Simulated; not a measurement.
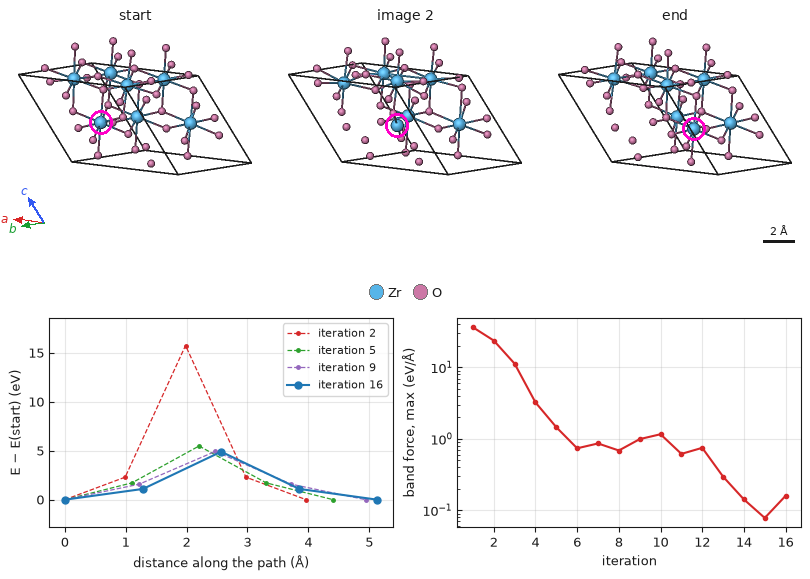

NEB run on a defect cell of composition Zr7O16 with a Zr vacancy (23 atoms in the cell). Images are numbered from 0 (start) to 4 (end). The plot follows the band through its iterations. Style: ball-and-stick. Shown: the reduced simulation cell (origin moved), from a free direction. The moving atom is ringed, with any periodic copies. Lengths and directions refer to the drawn axes. Bonds to atoms that aren't drawn are left out.

Method: DFT PBE, scalar-relativistic, plane waves, PAW.

Input
```yaml
crystal:
  lattice:
    - [0.0, 5.1157963933, -5.1157963933]
    - [-5.1157963933, 0.0, -5.1157963933]
    - [-5.1157963933, 5.1157963933, 0.0]
  atoms:
    - { symbol: Zr, position: [0.5, 0.5, 0.0] }
    - { symbol: Zr, position: [0.0, 0.0, 0.0] }
    - { symbol: Zr, position: [0.5, 0.0, 0.0] }
    - { symbol: Zr, position: [0.0, 0.5, 0.5] }
    - { symbol: Zr, position: [0.5, 0.5, 0.5] }
    - { symbol: Zr, position: [0.0, 0.0, 0.5] }
    - { symbol: Zr, position: [0.5, 0.0, 0.5] }
    - { symbol: O, position: [0.6227685187, 0.1227685187, 0.1316944439] }
    - { symbol: O, position: [0.1326994603, 0.1019016192, 0.1326994603] }
    - { symbol: O, position: [0.6019016192, 0.6326994603, 0.1326994603] }
    - { symbol: O, position: [0.1326994603, 0.6326994603, 0.1326994603] }
    - { symbol: O, position: [0.6227685187, 0.1227685187, 0.6227685187] }
    - { symbol: O, position: [0.1316944439, 0.1227685187, 0.6227685187] }
    - { symbol: O, position: [0.6227685187, 0.6316944439, 0.6227685187] }
    - { symbol: O, position: [0.1326994603, 0.6326994603, 0.6019016192] }
    - { symbol: O, position: [0.8673005397, 0.3673005397, 0.3980983808] }
    - { symbol: O, position: [0.3772314813, 0.3683055561, 0.3772314813] }
    - { symbol: O, position: [0.8683055561, 0.8772314813, 0.3772314813] }
    - { symbol: O, position: [0.3772314813, 0.8772314813, 0.3772314813] }
    - { symbol: O, position: [0.8673005397, 0.3673005397, 0.8673005397] }
    - { symbol: O, position: [0.3980983808, 0.3673005397, 0.8673005397] }
    - { symbol: O, position: [0.8673005397, 0.8980983808, 0.8673005397] }
    - { symbol: O, position: [0.3772314813, 0.8772314813, 0.8683055561] }
basis:
  ecutwfc: 420
kpoints:
  mp_grid: { grid: [4, 4, 4] }
hamiltonian:
  xc: pbe
scf:
  occupations: { method: gaussian, width: 0.05 }
output:
  forces: true
neb:
  images: 3
  f_tol: 0.05
  max_iterations: 60
  order_check: false
  final_atoms:
    - { symbol: Zr, position: [0.0, 0.5, 0.0] }
    - { symbol: Zr, position: [0.0, 0.0, 0.0] }
    - { symbol: Zr, position: [0.5, 0.0, 0.0] }
    - { symbol: Zr, position: [0.0, 0.5, 0.5] }
    - { symbol: Zr, position: [0.5, 0.5, 0.5] }
    - { symbol: Zr, position: [0.0, 0.0, 0.5] }
    - { symbol: Zr, position: [0.5, 0.0, 0.5] }
    - { symbol: O, position: [0.6326994605, 0.1019016185, 0.1326994605] }
    - { symbol: O, position: [0.1227685187, 0.1227685187, 0.1316944438] }
    - { symbol: O, position: [0.6326994605, 0.6326994605, 0.1326994605] }
    - { symbol: O, position: [0.1019016185, 0.6326994605, 0.1326994605] }
    - { symbol: O, position: [0.6316944438, 0.1227685187, 0.6227685187] }
    - { symbol: O, position: [0.1227685187, 0.1227685187, 0.6227685187] }
    - { symbol: O, position: [0.6326994605, 0.6326994605, 0.6019016185] }
    - { symbol: O, position: [0.1227685187, 0.6316944438, 0.6227685187] }
    - { symbol: O, position: [0.8772314813, 0.3683055562, 0.3772314813] }
    - { symbol: O, position: [0.3673005395, 0.3673005395, 0.3980983815] }
    - { symbol: O, position: [0.8772314813, 0.8772314813, 0.3772314813] }
    - { symbol: O, position: [0.3683055562, 0.8772314813, 0.3772314813] }
    - { symbol: O, position: [0.8980983815, 0.3673005395, 0.8673005395] }
    - { symbol: O, position: [0.3673005395, 0.3673005395, 0.8673005395] }
    - { symbol: O, position: [0.8772314813, 0.8772314813, 0.8683055562] }
    - { symbol: O, position: [0.3673005395, 0.8980983815, 0.8673005395] }
  climbing: immediate
```

Run as
```bash
dft run input.yaml --threads 4 --pin off --max-ram 9216MiB --backend cpu --events-out ev --progress --plain --runs-dir out
```

### How did the profile develop, and is the result final?

The result isn't final. The run hit its time limit after 16 iterations, unconverged. The largest component of the band force went from 37 to 0.16 eV/Å. The barrier read from it is provisional, though the highest image hardly moved in the last two iterations. The first iteration put the highest image at 25.91 eV. The barrier is about 4.90 eV in both directions, with image 2 at the top; the ends have the same energy.

Limits of the set-up: the periodic images lie only 7.2 Å apart, so the values are limited by the cell's size.

The run took 31 min on 4 threads of Arm Neoverse V2, on a shared host, peak memory 3.8 GiB.
